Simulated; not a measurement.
Read the following structure.

```yaml
crystal:
  lattice:
    - [7.99002, 0.00000, 0.00000]
    - [0.00000, 4.62908, 0.00000]
    - [-0.15707, 0.00000, 6.97198]
  atoms:
    - { symbol: Pb, position: [0.01213, 0.00000, 0.00513] }
    - { symbol: I, position: [0.33652, 0.00000, 0.73857] }
    - { symbol: I, position: [0.65134, 0.00000, 0.25630] }
    - { symbol: Pb, position: [0.51213, 0.50000, 0.00513] }
    - { symbol: I, position: [0.83652, 0.50000, 0.73857] }
    - { symbol: I, position: [0.15134, 0.50000, 0.25630] }
```

### Interpret the file: composition, symmetry and coordination.

Chemical formula PbI2. The symmetry is that of Cm (No. 8), on a base-centred monoclinic lattice. With Z = 2, the cell contains 2 Pb, 4 I. The coordination shell of Pb holds six I in a distorted octahedral arrangement at 3.09 to 3.41 Å. Each I atom has three Pb in a trigonal pyramidal arrangement at 3.09 to 3.41 Å around it. The contacts within bonding distance build PbI2 layers parallel to (001).

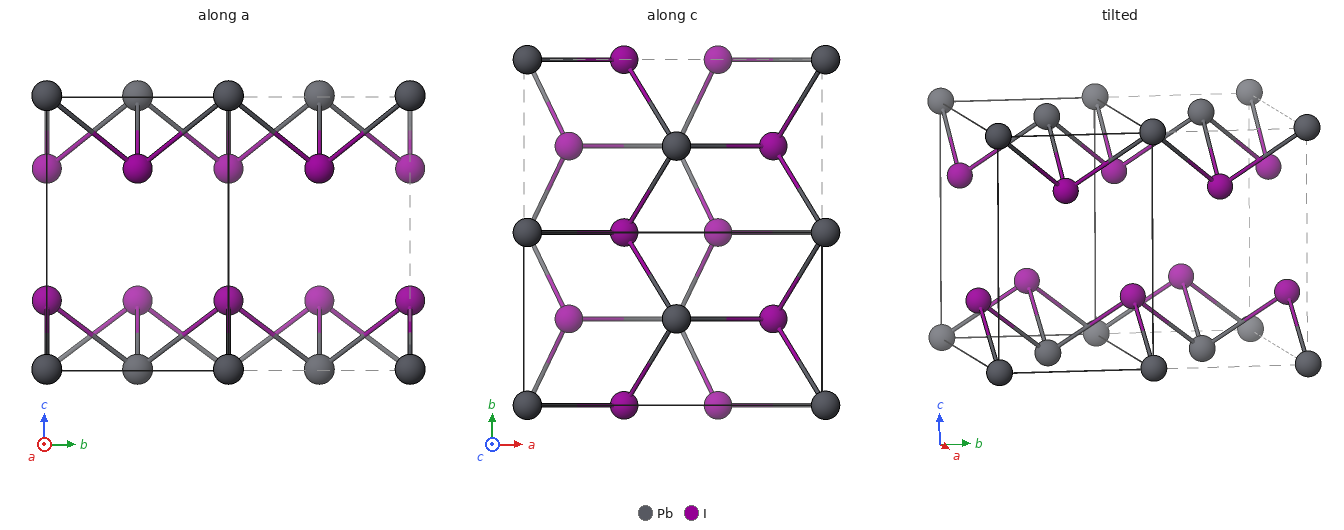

Crystal structure, ball-and-stick style, seen along the a axis, along the c axis and slightly off an axis. Shown are 1×2×1 repeats of the conventional unit cell, one of them outlined in solid lines.

Starting structure: a structure as deposited in the Crystallography Open Database. The cell was then strained or its atoms displaced on purpose. It was set up as input for a calculation with the program.

Time and hardware: the PBEsol single point behind this (3 atoms in its input) was stopped at its time limit after 93 s of wall time on one thread (processor not recorded). The command was `dft run input.yaml --threads 1 --pin off --max-ram 1331MiB --backend cpu --events-out ev --progress --plain --runs-dir out`. The program was a development build.
